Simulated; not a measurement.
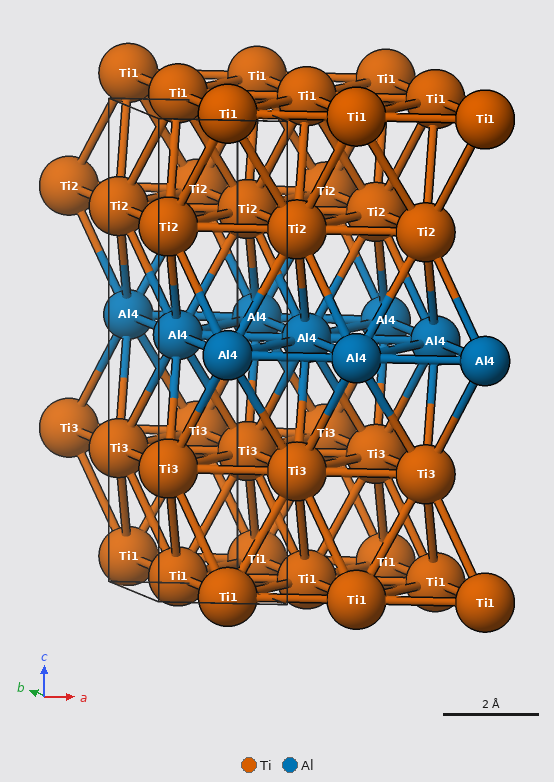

**Figure 1.** The structure as given in the input (ball-and-stick view of the cell of the calculation, repeated 3 × 3 × 1, seen slightly off an axis; atoms are numbered from 1 in the order of the input). Near neighbours in the crystal (not all of them lie inside the picture): Ti has 12 Ti at 2.73 to 3.02 Å; Ti has 3 Al at 3.03 Å and 9 Ti at 2.73 to 3.02 Å; Al has 6 Al at 2.73 Å and 6 Ti at 3.03 Å.

**Ti$_{3}$Al: a changed input and its effect**

System: Ti$_{3}$Al (P-6m2, 4 atoms in the cell).
Method of run A: DFT PBE, scalar-relativistic, plane waves, PAW, PAW set soft_1, no spin polarisation.

The structure derives from a Materials Project entry. Text and figures count atoms from 1; the logs count them from 0 in places.

## The input, run A
```yaml
crystal:
  lattice:
    - [2.7325691984, 0.0, 0.0]
    - [-1.3662845992, 2.3664743434, 0.0]
    - [0.0, 0.0, 10.328838313]
  atoms:
    - { symbol: Ti, position: [0.6666666667, 0.3333333333, 0.0] }
    - { symbol: Ti, position: [0.3333333333, 0.6666666667, 0.75045757] }
    - { symbol: Ti, position: [0.3333333333, 0.6666666667, 0.24954243] }
    - { symbol: Al, position: [0.6666666667, 0.3333333333, 0.5] }
basis:
  ecutwfc: 520.0
kpoints:
  mp_grid: { grid: [18, 18, 6] }
hamiltonian:
  xc: pbe
  pseudopotentials: { kind: paw, paw: { folder: soft_1 } }
scf:
  occupations: { method: gaussian, width: 0.15 }
output:
  forces: true
  stress: true
  eigenvalues: true
```

Command:
```bash
dft run input.yaml --threads 2 --pin off --max-ram 4096MiB --backend cpu --events-out ev --progress --plain --runs-dir out
```

Hardware: 2 threads of Arm Neoverse N1, 98 GiB of memory available, shared host.

## Output, shortened to warnings, some set-up lines, iterations and results (run A)
```
Basis set: ecut = 520 eV, 1803 PW (Γ), exchange–correlation on 48×48×160 points (8 copies of the dense FFT grid, shifted against one another)
Symmetry: 12 space group operations
k-points: 148 of 1944 (time reversal used)
Initial density: superposition of atomic densities (chi_scale 0.1, normalization cell, long waves kept (reshape's long-wave potential 0.08 eV rms))
[...]
SCF iter   1: F=—  HF=-8037.395584 eV  |F-HF|=—  |Δ(HF+E_count)|=         —  Δρ=4.61e-2  dr2=1.02e1  ethr=3.10e-3  ⟨swp⟩=4.0  Hψ=12802  notcnv=0
SCF iter   2: F=—  HF=-8037.233911 eV  |F-HF|=—  |Δ(HF+E_count)|=   1.62e-1  Δρ=5.62e-2  dr2=1.83e1  ethr=3.10e-3  ⟨swp⟩=2.2  Hψ=7752  notcnv=0  defer=8
SCF iter   3: F=—  HF=-8036.679731 eV  |F-HF|=—  |Δ(HF+E_count)|=   5.54e-1  Δρ=2.52e-2  dr2=1.54e0  ethr=3.10e-3  ⟨swp⟩=3.3  Hψ=6481  notcnv=0  defer=8
SCF iter   4: F=—  HF=-8036.479880 eV  |F-HF|=—  |Δ(HF+E_count)|=   2.00e-1  Δρ=1.43e-2  dr2=4.22e-1  ethr=3.10e-3  ⟨swp⟩=2.4  Hψ=6056  notcnv=0  defer=12
SCF iter   5: F=—  HF=-8036.454748 eV  |F-HF|=—  |Δ(HF+E_count)|=   2.51e-2  Δρ=5.86e-3  dr2=5.35e-2  ethr=1.08e-3  ⟨swp⟩=2.1  Hψ=4036  notcnv=0  defer=12
SCF iter   6: F=—  HF=-8036.448666 eV  |F-HF|=—  |Δ(HF+E_count)|=   6.08e-3  Δρ=1.41e-3  dr2=2.74e-3  ethr=1.37e-4  ⟨swp⟩=1.4  Hψ=3743  notcnv=0  defer=12
SCF iter   7: F=—  HF=-8036.448495 eV  |F-HF|=—  |Δ(HF+E_count)|=   1.70e-4  Δρ=2.51e-4  dr2=4.21e-5  ethr=7.03e-6  ⟨swp⟩=1.3  Hψ=3643  notcnv=0  defer=12
SCF iter   8: F=—  HF=-8036.448477 eV  |F-HF|=—  |Δ(HF+E_count)|=   1.85e-5  Δρ=6.58e-5  dr2=3.23e-6  ethr=1.08e-7  ⟨swp⟩=2.0  Hψ=4357  notcnv=0  defer=12
SCF iter   9: F=—  HF=-8036.448477 eV  |F-HF|=—  |Δ(HF+E_count)|=   3.21e-7  Δρ=1.03e-5  dr2=2.69e-7  ethr=8.28e-9  ⟨swp⟩=2.0  Hψ=4439  notcnv=0  defer=11
SCF iter  10: F=-8036.448477 eV  HF=-8036.448477 eV  |F-HF|=6.83e-9  |Δ(HF+E_count)|=   5.06e-9  Δρ=2.26e-6  dr2=8.25e-9  ethr=2.56e-10  ⟨swp⟩=5.4  Hψ=13161  notcnv=0
SCF 1 converged in 10 iterations: F = -8036.448477 eV  dr2 = 8.25e-9
SCF converged after 10 iterations
Free energy (F): -8036.448477 eV
Harris-Foulkes:  -8036.448477 eV  (|F-HF|=6.83e-9)
Internal energy: -8036.388653 eV  (E = F + TS)
E sigma→0 (E₀):  -8036.418565 eV
Entropy (-TS):   -0.059824 eV (-14.956 meV/atom)
Fermi energy:    12.194664 eV
--- Per-component energies (eV) ---
  E_band       = -483.160842
  E_kinetic    = 871.150003
  E_local      = -4008.952208  (includes V_loc(G=0)·N_el)
  E_nonlocal   = 193.512079
  E_hartree    = 1728.032494
  E_xc         = -387.274768
  E_vxc        = -467.045954  (∫ρ·V_xc dr)
  E_paw        = -3597.561688  (= ΣΔE_a)
  E_vpaw       = -527.884724  (= ΣTr[D̂ρ^β])
  E_aug_tail   = -0.000081  (compensation charges beyond the density's cutoff)
  E_ewald      = -2835.294484
  E_smearing   = -0.059824  (= −TS)
  E_closure    = -0.000000  (closes the sum)
  Σ components = -8036.448477   (vs F -8036.448477, Δ=0.00e0)
--- Forces (eV/Å), atoms counted from 1 ---
  atom   1  Ti     0.00000000     0.00000000     0.00000000
  atom   2  Ti     0.00000000    -0.00000000    -0.54206010
  atom   3  Ti     0.00000000    -0.00000000     0.54206010
  atom   4  Al     0.00000000    -0.00000000     0.00000000
  max |Σ_I F_I| component: 1.11e-16 eV/Å
--- Stress (GPa, compression-positive) ---
        9.828893       0.000000       0.000000
        0.000000       9.828893       0.000000
        0.000000       0.000000     -10.349927
  P = ⅓ Tr σ = 3.1026 GPa (31.026 kbar)
```

The input of run B differs as follows (lines with − go, lines with + come):
```diff
-    - [2.7325691984, 0.0, 0.0]
-    - [-1.3662845992, 2.3664743434, 0.0]
-    - [0.0, 0.0, 10.328838313]
+    - [2.876670532, 0.0, 0.0]
+    - [-1.438335266, 2.491269759, 0.0]
+    - [0.0, 0.0, 9.0643180444]
+  mixing: { preconditioner: resta }
```

Predict how the results change.

With the same functional and potentials, run B lies 132.7 meV per atom lower. The pressure goes from 3.10 to 6.67 GPa. The largest force goes from 0.542 to 0.039 eV/Å. The volume per atom goes from 16.70 to 16.24 Å³. The SCF takes 13 iterations against 10. The plane waves at Γ go from 1803 to 1761.

## Output, shortened to warnings, some set-up lines, iterations and results (run B)
```
Basis set: ecut = 520 eV, 1761 PW (Γ), exchange–correlation on 48×48×144 points (8 copies of the dense FFT grid, shifted against one another)
Symmetry: 12 space group operations
k-points: 148 of 1944 (time reversal used)
Initial density: superposition of atomic densities (chi_scale 0.1, normalization cell, long waves kept (reshape's long-wave potential 0.04 eV rms))
[...]
SCF iter   1: F=—  HF=-8037.851863 eV  |F-HF|=—  |Δ(HF+E_count)|=         —  Δρ=5.24e-2  dr2=5.51e0  ethr=3.10e-3  ⟨swp⟩=4.6  Hψ=12898  notcnv=0
SCF iter   2: F=—  HF=-8048.551693 eV  |F-HF|=—  |Δ(HF+E_count)|=    1.07e1  Δρ=1.70e-1  dr2=1.56e2  ethr=3.10e-3  ⟨swp⟩=4.2  Hψ=10119  notcnv=0  defer=9  recentre
SCF iter   3: F=—  HF=-8037.484898 eV  |F-HF|=—  |Δ(HF+E_count)|=    1.11e1  Δρ=4.32e-2  dr2=4.80e0  ethr=3.10e-3  ⟨swp⟩=3.3  Hψ=8823  notcnv=0
SCF iter   4: F=—  HF=-8037.153555 eV  |F-HF|=—  |Δ(HF+E_count)|=   3.31e-1  Δρ=3.00e-2  dr2=1.27e0  ethr=3.10e-3  ⟨swp⟩=2.1  Hψ=5694  notcnv=0  defer=6
SCF iter   5: F=—  HF=-8037.003481 eV  |F-HF|=—  |Δ(HF+E_count)|=   1.50e-1  Δρ=1.07e-2  dr2=7.01e-2  ethr=3.10e-3  ⟨swp⟩=2.2  Hψ=5384  notcnv=0  defer=6
SCF iter   6: F=—  HF=-8036.982538 eV  |F-HF|=—  |Δ(HF+E_count)|=   2.09e-2  Δρ=4.24e-3  dr2=1.19e-2  ethr=1.80e-4  ⟨swp⟩=2.0  Hψ=4514  notcnv=0  defer=6
SCF iter   7: F=—  HF=-8036.981323 eV  |F-HF|=—  |Δ(HF+E_count)|=   1.21e-3  Δρ=4.02e-3  dr2=4.29e-2  ethr=3.05e-5  ⟨swp⟩=2.0  Hψ=4618  notcnv=0  defer=5  recentre
SCF iter   8: F=—  HF=-8036.979231 eV  |F-HF|=—  |Δ(HF+E_count)|=   2.09e-3  Δρ=5.23e-4  dr2=1.70e-4  ethr=3.05e-5  ⟨swp⟩=1.7  Hψ=4366  notcnv=0  defer=5
SCF iter   9: F=—  HF=-8036.979222 eV  |F-HF|=—  |Δ(HF+E_count)|=   9.41e-6  Δρ=3.34e-4  dr2=2.17e-4  ethr=4.36e-7  ⟨swp⟩=1.4  Hψ=3724  notcnv=0  defer=5
SCF iter  10: F=—  HF=-8036.979209 eV  |F-HF|=—  |Δ(HF+E_count)|=   1.22e-5  Δρ=4.06e-5  dr2=2.92e-6  ethr=4.36e-7  ⟨swp⟩=1.6  Hψ=3741  notcnv=0  defer=5
SCF iter  11: F=—  HF=-8036.979220 eV  |F-HF|=—  |Δ(HF+E_count)|=   1.09e-5  Δρ=1.61e-5  dr2=5.42e-7  ethr=7.49e-9  ⟨swp⟩=1.9  Hψ=4314  notcnv=0  defer=17
SCF iter  12: F=—  HF=-8036.979220 eV  |F-HF|=—  |Δ(HF+E_count)|=   2.06e-8  Δρ=8.06e-6  dr2=1.51e-7  ethr=1.39e-9  ⟨swp⟩=1.0  Hψ=3535  notcnv=0  defer=17
SCF iter  13: F=-8036.979220 eV  HF=-8036.979220 eV  |F-HF|=1.75e-9  |Δ(HF+E_count)|=   6.64e-9  Δρ=1.24e-6  dr2=1.88e-9  ethr=2.56e-10  ⟨swp⟩=4.7  Hψ=10840  notcnv=0
SCF 1 converged in 13 iterations: F = -8036.979220 eV  dr2 = 1.88e-9
SCF converged after 13 iterations
Free energy (F): -8036.979220 eV
Harris-Foulkes:  -8036.979220 eV  (|F-HF|=1.75e-9)
Internal energy: -8036.937726 eV  (E = F + TS)
E sigma→0 (E₀):  -8036.958473 eV
Entropy (-TS):   -0.041495 eV (-10.374 meV/atom)
Fermi energy:    12.492536 eV
--- Per-component energies (eV) ---
  E_band       = -472.064852
  E_kinetic    = 869.814583
  E_local      = -3625.500007  (includes V_loc(G=0)·N_el)
  E_nonlocal   = 192.372180
  E_hartree    = 1542.646697
  E_xc         = -387.902483
  E_vxc        = -467.862953  (∫ρ·V_xc dr)
  E_paw        = -3596.648884  (= ΣΔE_a)
  E_vpaw       = -526.181287  (= ΣTr[D̂ρ^β])
  E_aug_tail   = -0.000087  (compensation charges beyond the density's cutoff)
  E_ewald      = -3031.719725
  E_smearing   = -0.041495  (= −TS)
  E_closure    = -0.000000  (closes the sum)
  Σ components = -8036.979220   (vs F -8036.979220, Δ=0.00e0)
--- Forces (eV/Å), atoms counted from 1 ---
  atom   1  Ti     0.00000000     0.00000000     0.00000000
  atom   2  Ti    -0.00000000    -0.00000000    -0.03928942
  atom   3  Ti    -0.00000000    -0.00000000     0.03928942
  atom   4  Al    -0.00000000    -0.00000000     0.00000000
  max |Σ_I F_I| component: 4.39e-17 eV/Å
--- Stress (GPa, compression-positive) ---
        6.432948       0.000000       0.000000
        0.000000       6.432948       0.000000
        0.000000       0.000000       7.144497
  P = ⅓ Tr σ = 6.6701 GPa (66.701 kbar)
```

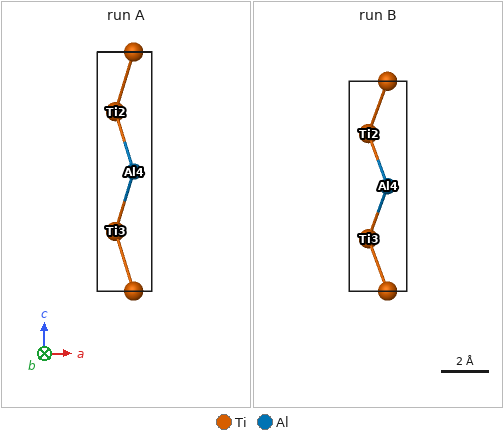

**Figure 2.** The two input geometries at one scale (ball-and-stick view of the cell of the calculation, along the b axis). No atom moves by more than 0.005 Å relative to the cell. The drawn cell changes as follows: a = b 2.733 → 2.877 Å (+5.3 %), c 10.329 → 9.064 Å (−12.2 %); the volume changes by −2.7 %. Among the contacts that change: Al–Ti 3.030 → 2.813 Å, Ti–Ti 3.022 → 2.806 Å, Ti–Ti 2.733 → 2.877 Å, Al–Al 2.733 → 2.877 Å.

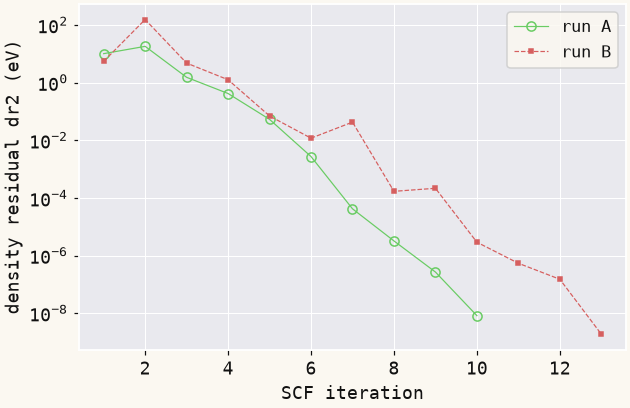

**Figure 3.** Convergence of the two runs: density residual dr2 against the SCF iteration. Run A takes 10 iterations in all, and run B takes 13.

## The two runs side by side

| quantity | run A | run B |
| --- | --- | --- |
| outcome | converged | converged |
| free energy per atom (eV) | −2009.1121 | −2009.2448 |
| energy per atom, smearing taken to zero (eV) | −2009.1046 | −2009.2396 |
| gap on the mesh (eV) | 0.00 | 0.00 |
| pressure (GPa) | 3.10 | 6.67 |
| volume per atom (Å³) | 16.70 | 16.24 |
| largest force (eV/Å) | 0.542 | 0.039 |
| SCF iterations | 10 | 13 |
| irreducible k-points | 148 | 148 |
| plane waves at Γ | 1803 | 1761 |
| wall time (shared host) | 36 s | 32 s |

For run B: The cell is under a pressure of 6.7 GPa at this level, so it is not at its volume of zero pressure.
